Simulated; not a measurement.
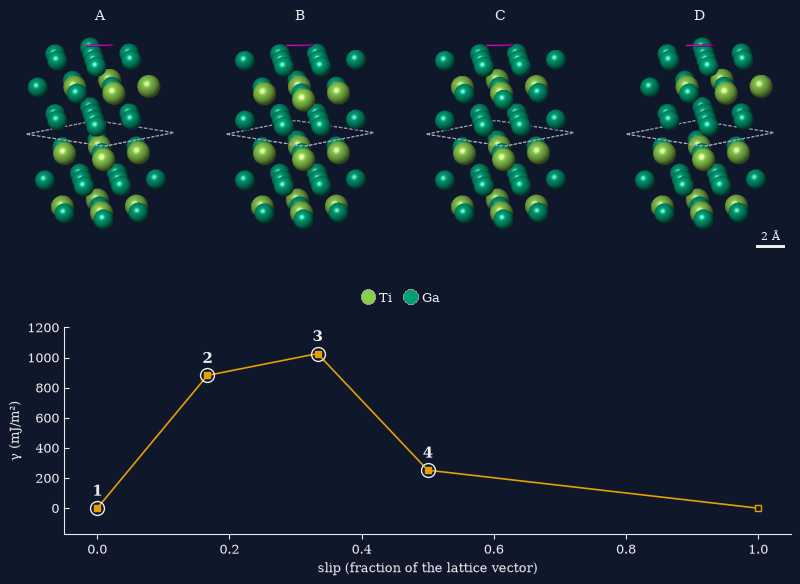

A scan of solid TiGa3 (I4/mmm): the crystal above a cut along the (0 0 1) plane of the conventional cell (between a plane of Ga/Ti below and one of Ga above, 2.17 Å apart) is slid rigidly by fractions of an in-plane lattice vector 5.30 Å long (a generalised stacking fault). One cut stands in each cell, which starts 17.4 Å high; nothing is relaxed, and the dashed outline marks the cut, the arrow on top the direction of slip. The frames are shuffled; the numbered points of the plot belong to them. Hollow markers are points alike by symmetry, not computed again. The picture is a spheres-only view of the layers on both sides of the cut, seen from the side, nearly along the cut plane.

Computed with DFT PBEsol, scalar-relativistic, plane waves, PAW. (plane-wave cutoff 420 eV; k-point mesh 12 × 12 × 3; occupations gaussian; smearing width 0.15 eV; no spin polarisation). Energies (free energies at the smearing named) are counted from the relaxed crystal.

**Match the frames to the points.**

Point 1 is frame C (the slip 0.00, 0 mJ/m²); 2 is frame A (the slip 0.167, 882 mJ/m²); 3 is frame D (the slip 0.333, 1027 mJ/m²); 4 is frame B (the slip 0.50, 253 mJ/m²). The curve starts and ends at zero, since a full lattice vector restores the crystal. Its highest computed point is 1027 mJ/m² at slip 0.333. The points are too sparse to place its extrema closely. Relaxation across the fault would lower the values.

Time and hardware: 4 of the runs behind this (PBEsol single point; inputs of 16 atoms) needed 35 s to 2.6 min of wall time each, on 2 threads of AMD EPYC 7B13 (Zen 3). Launch command: `dft run input.yaml --threads 2 --pin off --max-ram 5120MiB --backend cpu --events-out ev --progress --plain --runs-dir out`. The hosts were shared with other jobs. The program was a development build.
